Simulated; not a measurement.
## Nudged elastic band, with input and output: Zn7Se8 (charge −2) (part 1 of 2)

The run: nudged elastic band of Zn7Se8 (defect cell, 15 atoms in the cell, total charge −2). Method and program: DFT PBEsol, scalar-relativistic, plane waves, PAW, no spin polarisation.

The structure derives from a Materials Project entry. It belongs to a series of runs on one base structure; here: climbing-image band for the jump of Zn by 3.98 A. Figures and captions count atoms from 1; the log counts them from 0 in places.

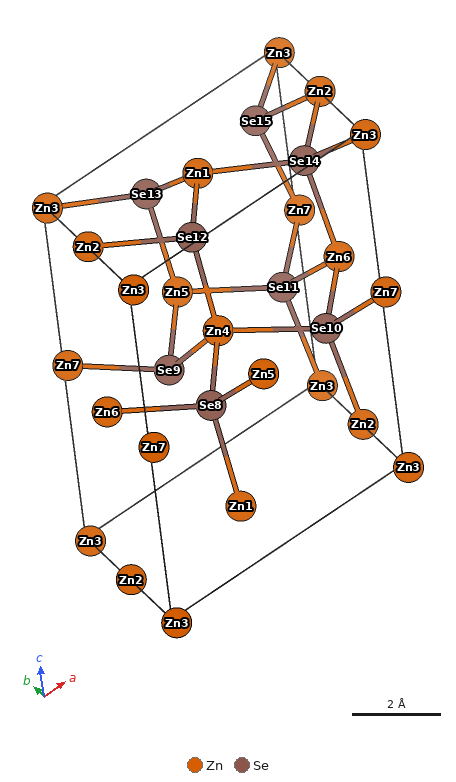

**Figure 1.** The structure as given in the input (ball-and-stick view of the cell of the calculation, seen slightly off an axis; atoms are numbered from 1 in the order of the input).

### Results in brief

```json
{"quantity": "outcome", "value": "converged"}
{"quantity": "barrier, forward", "value": "1.482 eV"}
{"quantity": "barrier, backward", "value": "1.482 eV"}
{"quantity": "electrons treated", "value": "214"}
{"quantity": "hardware", "value": "4 threads of Arm Neoverse V2, 24 GiB of memory available, shared host"}
{"quantity": "wall time", "value": "4.5 min (CPU time 13 min)"}
{"quantity": "peak memory", "value": "1.9 GiB"}
```

### Remarks

The order of the saddle point was not checked.

### Input
```yaml
crystal:
  lattice:
    - [0.0, 5.6332473971, -5.6332473971]
    - [5.6332473971, 5.6332473971, 0.0]
    - [5.6332473971, 0.0, -5.6332473971]
  atoms:
    - { symbol: Zn, position: [0.4864251941, 0.5135748059, -0.0135748059] }
    - { symbol: Zn, position: [1.0135748059, 0.5135748059, -0.0135748059] }
    - { symbol: Zn, position: [1.0135748059, -0.0135748059, -0.0135748059] }
    - { symbol: Zn, position: [0.4864251941, 0.5135748059, 0.5135748059] }
    - { symbol: Zn, position: [0.4864251941, -0.0135748059, 0.5135748059] }
    - { symbol: Zn, position: [1.0, 0.5, 0.5] }
    - { symbol: Zn, position: [1.0135748059, -0.0135748059, 0.5135748059] }
    - { symbol: Se, position: [0.3780342585, 0.3739885805, 0.3739885805] }
    - { symbol: Se, position: [0.3821910004, 0.8821910004, 0.3534269989] }
    - { symbol: Se, position: [0.8739885805, 0.3739885805, 0.3739885805] }
    - { symbol: Se, position: [0.8739885805, 0.8780342585, 0.3739885805] }
    - { symbol: Se, position: [0.3821910004, 0.3534269989, 0.8821910004] }
    - { symbol: Se, position: [0.3821910004, 0.8821910004, 0.8821910004] }
    - { symbol: Se, position: [0.8739885805, 0.3739885805, 0.8780342585] }
    - { symbol: Se, position: [0.8534269989, 0.8821910004, 0.8821910004] }
total_charge: -2
basis:
  ecutwfc: 420
  xc_grid: 2
kpoints:
  mp_grid: { grid: [2, 2, 2], shift: [0.0, 0.0, 0.0] }
hamiltonian:
  xc: pbesol
scf:
  occupations: { method: gaussian, width: 0.02 }
output:
  forces: true
neb:
  images: 3
  f_tol: 0.05
  max_iterations: 70
  order_check: false
  final_atoms:
    - { symbol: Zn, position: [0.4864253494, 0.0135746506, -0.0135746506] }
    - { symbol: Zn, position: [1.0135746506, 0.4864253494, -0.0135746506] }
    - { symbol: Zn, position: [1.0135746506, 0.0135746506, -0.0135746506] }
    - { symbol: Zn, position: [0.4864253494, 0.4864253494, 0.5135746506] }
    - { symbol: Zn, position: [0.4864253494, 0.0135746506, 0.5135746506] }
    - { symbol: Zn, position: [1.0135746506, 0.4864253494, 0.5135746506] }
    - { symbol: Zn, position: [1.0, 0.0, 0.5] }
    - { symbol: Se, position: [0.3821909453, 0.3821909453, 0.3534271642] }
    - { symbol: Se, position: [0.378034237, 0.8739885877, 0.3739885877] }
    - { symbol: Se, position: [0.8739885877, 0.378034237, 0.3739885877] }
    - { symbol: Se, position: [0.8739885877, 0.8739885877, 0.3739885877] }
    - { symbol: Se, position: [0.3821909453, 0.3821909453, 0.8821909453] }
    - { symbol: Se, position: [0.3821909453, 0.8534271642, 0.8821909453] }
    - { symbol: Se, position: [0.8534271642, 0.3821909453, 0.8821909453] }
    - { symbol: Se, position: [0.8739885877, 0.8739885877, 0.878034237] }
```

Launched with:
```bash
dft run input.yaml --threads 4 --pin off --max-ram 10240MiB --backend cpu --events-out ev --progress --plain --runs-dir out
```

### Output
```
Warning: neb: disabling space-group detection — the band's intermediate images generally break the endpoint symmetry, so no spatial operation reduces the k-mesh or symmetrises the density, except that a semilocal band can use its path's symmetry ahead of convergence; time reversal is kept, so that k and −k are solved as one point where they differ and the mesh holds both, and exact exchange and, on two spinor components, a DFT+U term hold to it where the run has them: on two components no moment then forms, and a state that bears one, which a typed moment (crystal.atoms[].spin; refused beside efield: under a hybrid functional) reaches, can lie lower, under hf by electronvolts; crystal.symmetry.detect: false (a key that needs symmetry detection or time reversal refuses this as the deck is read) with time_reversal: false beside it drops time reversal too
Engine: dft, aarch64-unknown-linux-gnu
Pseudopotentials: kind: paw
Pseudopotential: Zn, paw, valence charge 12, recommended cutoff 420 eV (normal), Zn.paw
Pseudopotential: Se, paw, valence charge 16, recommended cutoff 420 eV (normal), Se.paw
Functional definition: PBEsol
  exchange = pbesol_x
  correlation = pbesol_c
parallel-image band execution: 2 concurrent image workers
NEB image 0
Crystal: 15 atoms, lattice volume = 357.525 Å³
Basis set: ecut = 420 eV, 6879 PW (Γ), exchange–correlation on 108×108×108 points (8 copies of the dense FFT grid, shifted against one another)
Bands: 129, of which v1, the nominal top of the filled ones, is band 107 counted from 1 (106 counted from 0)
Symmetry: 1 space group operations
k-points: 8
Non-local potential: Zn, projectors of the file, l = 0: 2, l = 1: 2, l = 2: 3, l = 3: 1
Non-local potential: Se, projectors of the file, l = 0: 2, l = 1: 2, l = 2: 3, l = 3: 1
PAW form: soft (Blöchl's): semilocal exchange-correlation on the pseudo side does not see the compensation charge
PAW frozen core: Zn, regenerated for the run's functional, and the local potential with it (the file was generated under x = pbe(κ = 0.804, μ = 0.2195149727645171), c = pbe(β = 0.06672455060314922))
PAW frozen core: Se, regenerated for the run's functional, and the local potential with it (the file was generated under x = pbe(κ = 0.804, μ = 0.2195149727645171), c = pbe(β = 0.06672455060314922))
PAW one-centre angular grid: Zn, 590 points (default); XC on 64 Gauss nodes
PAW one-centre angular grid: Se, 590 points (default); XC on 64 Gauss nodes
Initial density: superposition of atomic densities (neutral atoms scaled as one to the charged cell's electrons: chi_scale 0, normalization atom), corrected by the library's trained network
Initial wavefunctions: pseudopotential atomic-orbital guess
Functional: x = pbesol(κ = 0.804, μ = 0.12345679012345678), c = pbesol(β = 0.046)
SCF iter   1: F=—  HF=-66356.769153 eV  |F-HF|=—  |Δ(HF+E_count)|=         —  Δρ=4.44e-2  dr2=5.00e0  ethr=1.77e-3  ⟨swp⟩=5.8  Hψ=3958  notcnv=0  defer=28
preconditioner: auto → Resta (q_TF=auto, 2.505 Å⁻¹)  ε∞=5.9  [insulator: Δε(μ)=1.130 eV  Ē_g=10.254 eV  σ=0.020 eV  W_gap=1.00  n_scr=112 (ndim 8)  ℏωp=22.7 eV  f_vac=0.103  D(μ)=0.00/eV (n_scr^D=0)  ε∞_Penn≈5.9]
SCF iter   2: F=—  HF=-66355.225161 eV  |F-HF|=—  |Δ(HF+E_count)|=    1.54e0  Δρ=1.28e-2  dr2=5.76e-1  ethr=1.77e-3  ⟨swp⟩=2.0  Hψ=1724  notcnv=0  defer=116
SCF iter   3: F=—  HF=-66354.856728 eV  |F-HF|=—  |Δ(HF+E_count)|=   3.68e-1  Δρ=9.63e-3  dr2=3.40e-1  ethr=2.69e-4  ⟨swp⟩=2.0  Hψ=1724  notcnv=0  defer=116
SCF iter   4: F=—  HF=-66354.716098 eV  |F-HF|=—  |Δ(HF+E_count)|=   1.41e-1  Δρ=2.98e-3  dr2=2.68e-2  ethr=1.59e-4  ⟨swp⟩=2.6  Hψ=1475  notcnv=0  defer=116
SCF iter   5: F=—  HF=-66354.718219 eV  |F-HF|=—  |Δ(HF+E_count)|=   2.12e-3  Δρ=1.05e-3  dr2=3.63e-3  ethr=1.25e-5  ⟨swp⟩=2.0  Hψ=1819  notcnv=0  defer=116
SCF iter   6: F=—  HF=-66354.716879 eV  |F-HF|=—  |Δ(HF+E_count)|=   1.34e-3  Δρ=2.90e-4  dr2=5.98e-4  ethr=1.70e-6  ⟨swp⟩=2.0  Hψ=1772  notcnv=0  defer=116
SCF iter   7: F=—  HF=-66354.717254 eV  |F-HF|=—  |Δ(HF+E_count)|=   3.75e-4  Δρ=4.20e-4  dr2=4.22e-4  ethr=2.80e-7  ⟨swp⟩=2.0  Hψ=1420  notcnv=0  defer=116
SCF iter   8: F=—  HF=-66354.717054 eV  |F-HF|=—  |Δ(HF+E_count)|=   2.00e-4  Δρ=1.23e-4  dr2=4.75e-5  ethr=1.97e-7  ⟨swp⟩=2.0  Hψ=1380  notcnv=0  defer=116
SCF iter   9: F=—  HF=-66354.717012 eV  |F-HF|=—  |Δ(HF+E_count)|=   4.26e-5  Δρ=4.06e-5  dr2=3.54e-6  ethr=2.22e-8  ⟨swp⟩=2.0  Hψ=1517  notcnv=0  defer=116
SCF iter  10: F=—  HF=-66354.717013 eV  |F-HF|=—  |Δ(HF+E_count)|=   1.31e-6  Δρ=1.23e-5  dr2=5.46e-7  ethr=1.66e-9  ⟨swp⟩=2.0  Hψ=1612  notcnv=0  defer=116
SCF iter  11: F=—  HF=-66354.717013 eV  |F-HF|=—  |Δ(HF+E_count)|=   4.53e-8  Δρ=4.49e-6  dr2=1.11e-7  ethr=4.67e-11  ⟨swp⟩=5.0  Hψ=3940  notcnv=0
SCF iter  12: F=-66354.717013 eV  HF=-66354.717013 eV  |F-HF|=4.10e-9  |Δ(HF+E_count)|=   3.06e-8  Δρ=2.21e-6  dr2=2.70e-8  ethr=4.67e-11  ⟨swp⟩=4.4  Hψ=3652  notcnv=0
SCF 1 converged in 12 iterations: F = -66354.717013 eV  dr2 = 2.70e-8
  greatest PAW one-centre occupation: 1.000 electrons in one spin orbital (limit 2), on the Se atom at site 14 (counted from 0), in its partial waves of l = 2
NSCF: frozen V_eff on 8 k-points
NEB image 4
SCF iter   1: F=—  HF=-66356.769161 eV  |F-HF|=—  |Δ(HF+E_count)|=         —  Δρ=4.44e-2  dr2=5.00e0  ethr=1.77e-3  ⟨swp⟩=5.6  Hψ=3927  notcnv=0  defer=31
SCF iter   2: F=—  HF=-66355.225199 eV  |F-HF|=—  |Δ(HF+E_count)|=    1.54e0  Δρ=1.28e-2  dr2=5.76e-1  ethr=1.77e-3  ⟨swp⟩=2.0  Hψ=1724  notcnv=0  defer=116
SCF iter   3: F=—  HF=-66354.856741 eV  |F-HF|=—  |Δ(HF+E_count)|=   3.68e-1  Δρ=9.63e-3  dr2=3.40e-1  ethr=2.69e-4  ⟨swp⟩=2.0  Hψ=1724  notcnv=0  defer=116
SCF iter   4: F=—  HF=-66354.716104 eV  |F-HF|=—  |Δ(HF+E_count)|=   1.41e-1  Δρ=2.97e-3  dr2=2.68e-2  ethr=1.59e-4  ⟨swp⟩=2.5  Hψ=1474  notcnv=0  defer=116
SCF iter   5: F=—  HF=-66354.718215 eV  |F-HF|=—  |Δ(HF+E_count)|=   2.11e-3  Δρ=1.05e-3  dr2=3.63e-3  ethr=1.25e-5  ⟨swp⟩=2.0  Hψ=1819  notcnv=0  defer=116
SCF iter   6: F=—  HF=-66354.716875 eV  |F-HF|=—  |Δ(HF+E_count)|=   1.34e-3  Δρ=2.89e-4  dr2=5.98e-4  ethr=1.70e-6  ⟨swp⟩=2.0  Hψ=1772  notcnv=0  defer=116
SCF iter   7: F=—  HF=-66354.717250 eV  |F-HF|=—  |Δ(HF+E_count)|=   3.74e-4  Δρ=4.19e-4  dr2=4.20e-4  ethr=2.79e-7  ⟨swp⟩=2.0  Hψ=1420  notcnv=0  defer=116
SCF iter   8: F=—  HF=-66354.717048 eV  |F-HF|=—  |Δ(HF+E_count)|=   2.01e-4  Δρ=1.23e-4  dr2=4.75e-5  ethr=1.96e-7  ⟨swp⟩=2.0  Hψ=1380  notcnv=0  defer=116
SCF iter   9: F=—  HF=-66354.717012 eV  |F-HF|=—  |Δ(HF+E_count)|=   3.66e-5  Δρ=4.05e-5  dr2=3.54e-6  ethr=2.22e-8  ⟨swp⟩=2.0  Hψ=1517  notcnv=0  defer=116
SCF iter  10: F=—  HF=-66354.717013 eV  |F-HF|=—  |Δ(HF+E_count)|=   1.32e-6  Δρ=1.23e-5  dr2=5.45e-7  ethr=1.65e-9  ⟨swp⟩=2.0  Hψ=1612  notcnv=0  defer=116
SCF iter  11: F=—  HF=-66354.717013 eV  |F-HF|=—  |Δ(HF+E_count)|=   4.51e-8  Δρ=4.49e-6  dr2=1.11e-7  ethr=4.67e-11  ⟨swp⟩=5.0  Hψ=3940  notcnv=0
SCF iter  12: F=-66354.717013 eV  HF=-66354.717013 eV  |F-HF|=4.09e-9  |Δ(HF+E_count)|=   3.07e-8  Δρ=2.21e-6  dr2=2.70e-8  ethr=4.67e-11  ⟨swp⟩=4.4  Hψ=3652  notcnv=0
SCF 2 converged in 12 iterations: F = -66354.717013 eV  dr2 = 2.70e-8
[... from here on the iterations of each SCF are left out, up to the last one ...]
NSCF: frozen V_eff on 8 k-points
NEB end point (image 0): max|allowed force component| = 1.053e-3 eV/Å (the criterion of neb.relax_end_points is 1.000e-2)
NEB end point (image 4): max|allowed force component| = 1.053e-3 eV/Å (the criterion of neb.relax_end_points is 1.000e-2)
NEB image 1
preconditioner: auto → Resta (q_TF=auto, 2.505 Å⁻¹)  ε∞=5.8  [insulator: Δε(μ)=0.844 eV  Ē_g=10.429 eV  σ=0.020 eV  W_gap=1.00  n_scr=112 (ndim 8)  ℏωp=22.7 eV  f_vac=0.106  D(μ)=0.00/eV (n_scr^D=0)  ε∞_Penn≈5.8]
SCF 3 converged in 12 iterations: F = -66345.220293 eV  dr2 = 7.96e-8
NEB image 2
preconditioner: auto → LDOS  [insulator: Δε(μ)=0.062 eV  Ē_g=9.555 eV  σ=0.020 eV  W_gap=0.97  n_scr=112 (ndim 8)  ℏωp=21.5 eV  f_vac=0.131  D(μ)=1.91/eV (n_scr^D=8)  ε∞_Penn≈6.1  β→1.0]
SCF 4 converged in 16 iterations: F = -66308.160597 eV  dr2 = 3.30e-8
NEB image 3
SCF 5 converged in 12 iterations: F = -66345.220304 eV  dr2 = 8.03e-8
NEB iter   1: max|band force component| = 1.813e2 eV/Å  barrier→ = 46.5564 eV  barrier← = 46.5564 eV  Δτ_max = 0.1954 Å  (64 SCF iters)
NEB image 1
Initial density: handed on by an earlier stage of this run
Initial wavefunctions: those handed on with the density
preconditioner: auto → Resta (q_TF=auto, 2.505 Å⁻¹)  ε∞=5.2  [insulator: Δε(μ)=0.198 eV  Ē_g=11.082 eV  σ=0.020 eV  W_gap=1.00  n_scr=112 (ndim 8)  ℏωp=22.7 eV  f_vac=0.086  D(μ)=0.00/eV (n_scr^D=0)  ε∞_Penn≈5.2]
SCF 6 converged in 10 iterations: F = -66351.237106 eV  dr2 = 6.08e-8
NEB image 2
preconditioner: auto → Resta (q_TF=auto, 2.505 Å⁻¹)  ε∞=5.1  [insulator: Δε(μ)=0.281 eV  Ē_g=11.222 eV  σ=0.020 eV  W_gap=1.00  n_scr=112 (ndim 8)  ℏωp=22.7 eV  f_vac=0.079  D(μ)=0.00/eV (n_scr^D=0)  ε∞_Penn≈5.1]
SCF 7 converged in 11 iterations: F = -66342.309261 eV  dr2 = 4.89e-8
NEB image 3
SCF 8 converged in 10 iterations: F = -66351.237196 eV  dr2 = 6.09e-8
NEB iter   2: max|band force component| = 4.774e1 eV/Å  barrier→ = 12.4078 eV  barrier← = 12.4078 eV  Δτ_max = 0.1901 Å  (31 SCF iters)
[... from here on the SCF iterations and repeated set-up lines of each step are left out, up to the last step ...]
NEB image 1
SCF 9 converged in 10 iterations: F = -66352.745928 eV  dr2 = 2.72e-8
NEB image 2
SCF 10 converged in 10 iterations: F = -66347.164257 eV  dr2 = 2.20e-8
NEB image 3
SCF 11 converged in 10 iterations: F = -66352.745957 eV  dr2 = 2.72e-8
NEB iter   3: max|band force component| = 2.884e1 eV/Å  barrier→ = 7.5528 eV  barrier← = 7.5528 eV  Δτ_max = 0.1554 Å  (30 SCF iters)
NEB image 1
SCF 12 converged in 9 iterations: F = -66353.703436 eV  dr2 = 8.85e-8
NEB image 2
SCF 13 converged in 11 iterations: F = -66350.902736 eV  dr2 = 5.50e-8
NEB image 3
SCF 14 converged in 9 iterations: F = -66353.703420 eV  dr2 = 8.85e-8
NEB iter   4: max|band force component| = 1.262e1 eV/Å  barrier→ = 3.8143 eV  barrier← = 3.8143 eV  Δτ_max = 0.2000 Å  (29 SCF iters)
NEB image 1
SCF 15 converged in 9 iterations: F = -66353.868524 eV  dr2 = 2.87e-8
NEB image 2
SCF 16 converged in 10 iterations: F = -66352.172091 eV  dr2 = 3.17e-8
NEB image 3
SCF 17 converged in 9 iterations: F = -66353.868463 eV  dr2 = 2.87e-8
NEB iter   5: max|band force component| = 6.815e0 eV/Å  barrier→ = 2.5449 eV  barrier← = 2.5449 eV  Δτ_max = 0.1950 Å  (28 SCF iters)
NEB image 1
SCF 18 converged in 10 iterations: F = -66354.004971 eV  dr2 = 2.07e-8
NEB image 2
SCF 19 converged in 9 iterations: F = -66352.874330 eV  dr2 = 9.34e-8
NEB image 3
SCF 20 converged in 10 iterations: F = -66354.004876 eV  dr2 = 2.07e-8
NEB iter   6: max|band force component| = 2.813e0 eV/Å  barrier→ = 1.8427 eV  barrier← = 1.8427 eV  Δτ_max = 0.2000 Å  (29 SCF iters)
NEB image 1
SCF 21 converged in 10 iterations: F = -66353.964579 eV  dr2 = 3.54e-8
NEB image 2
SCF 22 converged in 10 iterations: F = -66353.092426 eV  dr2 = 1.49e-8
NEB image 3
SCF 23 converged in 10 iterations: F = -66353.964403 eV  dr2 = 3.55e-8
NEB iter   7: max|band force component| = 1.219e0 eV/Å  barrier→ = 1.6246 eV  barrier← = 1.6246 eV  Δτ_max = 0.1100 Å  (30 SCF iters)
NEB image 1
SCF 24 converged in 8 iterations: F = -66353.989221 eV  dr2 = 2.56e-8
NEB image 2
SCF 25 converged in 9 iterations: F = -66353.190915 eV  dr2 = 3.15e-8
NEB image 3
SCF 26 converged in 8 iterations: F = -66353.989012 eV  dr2 = 2.55e-8
NEB iter   8: max|band force component| = 4.564e-1 eV/Å  barrier→ = 1.5261 eV  barrier← = 1.5261 eV  CI = image 2  Δτ_max = 0.0583 Å  (25 SCF iters)
NEB image 1
SCF 27 converged in 8 iterations: F = -66353.974160 eV  dr2 = 3.28e-8
NEB image 2
SCF 28 converged in 9 iterations: F = -66353.224300 eV  dr2 = 9.03e-9
NEB image 3
SCF 29 converged in 8 iterations: F = -66353.974466 eV  dr2 = 3.26e-8
NEB iter   9: max|band force component| = 2.302e-1 eV/Å  barrier→ = 1.4927 eV  barrier← = 1.4927 eV  CI = image 2  Δτ_max = 0.0149 Å  (25 SCF iters)
NEB image 1
SCF 30 converged in 7 iterations: F = -66353.974188 eV  dr2 = 1.41e-8
NEB image 2
SCF 31 converged in 7 iterations: F = -66353.232946 eV  dr2 = 4.72e-8
NEB image 3
SCF 32 converged in 7 iterations: F = -66353.974796 eV  dr2 = 1.42e-8
NEB iter  10: max|band force component| = 9.264e-2 eV/Å  barrier→ = 1.4841 eV  barrier← = 1.4841 eV  CI = image 2  Δτ_max = 0.0108 Å  (21 SCF iters)
NEB image 1
preconditioner: auto → Resta (q_TF=auto, 2.505 Å⁻¹)  ε∞=5.3  [insulator: Δε(μ)=0.644 eV  Ē_g=10.908 eV  σ=0.020 eV  W_gap=1.00  n_scr=112 (ndim 8)  ℏωp=22.7 eV  f_vac=0.076  D(μ)=0.00/eV (n_scr^D=0)  ε∞_Penn≈5.3]
SCF 33 converged in 6 iterations: F = -66353.975933 eV  dr2 = 5.86e-8
NEB image 2
preconditioner: auto → Resta (q_TF=auto, 2.505 Å⁻¹)  ε∞=5.4  [insulator: Δε(μ)=0.202 eV  Ē_g=10.873 eV  σ=0.020 eV  W_gap=1.00  n_scr=112 (ndim 8)  ℏωp=22.7 eV  f_vac=0.075  D(μ)=0.00/eV (n_scr^D=0)  ε∞_Penn≈5.4]
SCF 34 converged in 6 iterations: F = -66353.234677 eV  dr2 = 7.69e-8
NEB image 3
iter 1 solved again at ethr=1.55e-7 eV; its pass at ethr=3.10e-3 eV (dr2=3.31e-4 eV) is discarded
SCF iter   1: F=—  HF=-66353.976503 eV  |F-HF|=—  |Δ(HF+E_count)|=         —  Δρ=3.68e-4  dr2=3.31e-4  ethr=1.55e-7  ⟨swp⟩=2.0  Hψ=3561  notcnv=0
SCF iter   2: F=—  HF=-66353.976400 eV  |F-HF|=—  |Δ(HF+E_count)|=   1.03e-4  Δρ=1.72e-4  dr2=6.89e-5  ethr=1.54e-7  ⟨swp⟩=2.0  Hψ=1328  notcnv=0
SCF iter   3: F=—  HF=-66353.976337 eV  |F-HF|=—  |Δ(HF+E_count)|=   6.38e-5  Δρ=2.79e-5  dr2=3.27e-6  ethr=3.22e-8  ⟨swp⟩=2.0  Hψ=1856  notcnv=0
SCF iter   4: F=—  HF=-66353.976338 eV  |F-HF|=—  |Δ(HF+E_count)|=   8.70e-7  Δρ=2.42e-5  dr2=1.72e-6  ethr=1.53e-9  ⟨swp⟩=2.0  Hψ=1728  notcnv=0
SCF iter   5: F=—  HF=-66353.976337 eV  |F-HF|=—  |Δ(HF+E_count)|=   7.33e-7  Δρ=4.59e-6  dr2=1.53e-7  ethr=8.02e-10  ⟨swp⟩=2.0  Hψ=1504  notcnv=0
SCF iter   6: F=-66353.976337 eV  HF=-66353.976337 eV  |F-HF|=1.76e-8  |Δ(HF+E_count)|=   7.87e-9  Δρ=1.90e-6  dr2=3.54e-8  ethr=4.67e-11  ⟨swp⟩=5.0  Hψ=3753  notcnv=0
SCF 35 converged in 6 iterations: F = -66353.976337 eV  dr2 = 3.54e-8
NEB image 1
NSCF: frozen V_eff on 8 k-points
NEB image 3
NSCF: frozen V_eff on 8 k-points
NEB image 2
NSCF: frozen V_eff on 8 k-points
the band table was solved once a step of the walk had ended and its energy, with any forces and stress, was formed, with the checks that follow a solve (4091 applications of the Hamiltonian). They found nothing against the state; the energy, forces and stress were not computed again (output.eigenvalues in the input reference)
NEB iter  11: max|band force component| = 2.659e-2 eV/Å  barrier→ = 1.4823 eV  barrier← = 1.4823 eV  CI = image 2  Δτ_max = 0.0000 Å  (18 SCF iters)
```

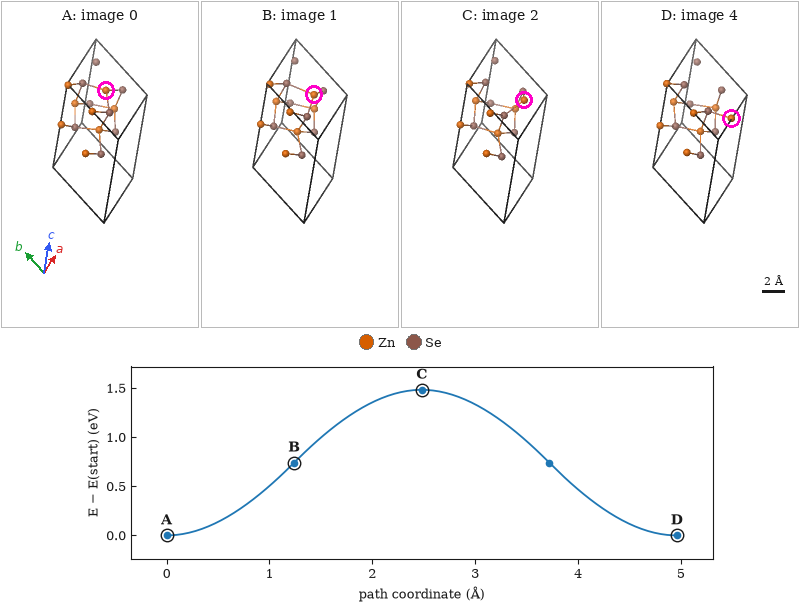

**Figure 2.** Images of the last band (counted from 0; ball-and-stick, reduced simulation cell, seen at an oblique angle), with the moving atom and its periodic copies ringed, above the energy along the path; the line is a cubic interpolation that uses the forces. The highest image is number 2, 1.482 eV above the start and 1.482 eV above the end (the climbing image); start and end have the same energy. The path is 4.96 Å long, and Zn1 moves most (3.98 Å). The band converged in 11 iterations.

```
SCF converged after 6 iterations
Free energy (F): -66353.234677 eV
Harris-Foulkes:  -66353.234677 eV  (|F-HF|=9.12e-8)
Internal energy: -66353.234677 eV  (E = F + TS)
E sigma→0 (E₀):  -66353.234677 eV
Fermi energy:    6.885857 eV
--- Per-component energies (eV) ---
  E_band       = -3160.279922
  E_kinetic    = 1887.720644
  E_local      = -33735.102455  (includes V_loc(G=0)·N_el)
  E_nonlocal   = -431.019452
  E_hartree    = 15660.315545
  E_xc         = -1791.556837
  E_vxc        = -1171.838018  (∫ρ·V_xc dr)
  E_paw        = -27479.921077  (= ΣΔE_a)
  E_vpaw       = -1030.685008  (= ΣTr[D̂ρ^β])
  E_aug_tail   = -0.007097  (compensation charges beyond the density's cutoff)
  E_ewald      = -20477.313036
  E_core_change = 13.649088  (= ΣΔE_core)
  E_smearing   = -0.000000  (= −TS)
  E_closure    = 0.000000  (closes the sum)
  E_deformation_potential = -24.086858  (in the stress; not in F)
  Σ components = -66353.234677   (vs F -66353.234677, Δ=0.00e0)
```
